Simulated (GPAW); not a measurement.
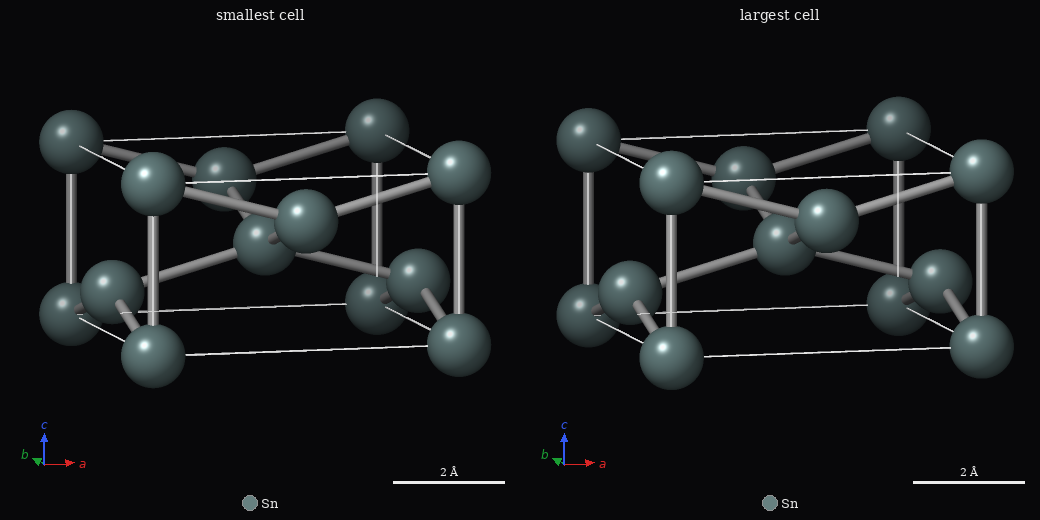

Sn, β-tin type, space group I4₁/amd (No. 141), relaxed (cell and atoms, zero pressure) with five choices of dispersion term on top of PBEsol; the smallest and the largest of the relaxed conventional cells are drawn to one scale (sticks follow a distance rule). The start was a structure listed in the Materials Project.

Alike in all runs: GPAW 26.7.0; functional PBEsol; potentials PAW data sets generated in the run's folder for this functional; cutoff 600 eV; k mesh 7 × 7 × 7 on the run's cell of 2 atoms; occupations fermi-dirac, width 0.05 eV; no spin polarisation; no spin-orbit coupling. All runs are metallic.

```tsv
level	volume (Å³/atom)	a (Å)	c (Å)
none	26.70	5.790	3.186
D3(BJ)	25.53	5.709	3.132
D3	26.33	5.772	3.161
D4	?	?	?
D3(BJ)-ATM	25.63	5.716	3.138
```

Fill in the row of D4.

Answer. Volume 25.99 Å³/atom; a 5.740 Å; c 3.155 Å. That is between D3(BJ)-ATM and D3 in volume.

Order the levels by the relaxed volume, smallest first.

Answer. D3(BJ) (25.53 Å³/atom), D3(BJ)-ATM (25.63 Å³/atom), D4 (25.99 Å³/atom), D3 (26.33 Å³/atom), none (26.70 Å³/atom). Rows within a few tenths of a per cent can't be told apart.

Caveat: the grids may change between steps; pairwise dispersion terms can overbind metals strongly.

Time and hardware: 5 timed runs behind this (inputs of 2 atoms) took 4.6 to 5.7 min of wall time each (median 5.4 min), on one thread of AMD EPYC 7571. Of these: PBEsol+D3 cell relaxation, 4.6 min; PBEsol+D4 cell relaxation, 4.7 min; PBEsol cell relaxation, 5.4 min; PBEsol+D3(BJ) cell relaxation, 5.7 min. This isn't a like-for-like benchmark. The hosts were shared, so the times are rough.
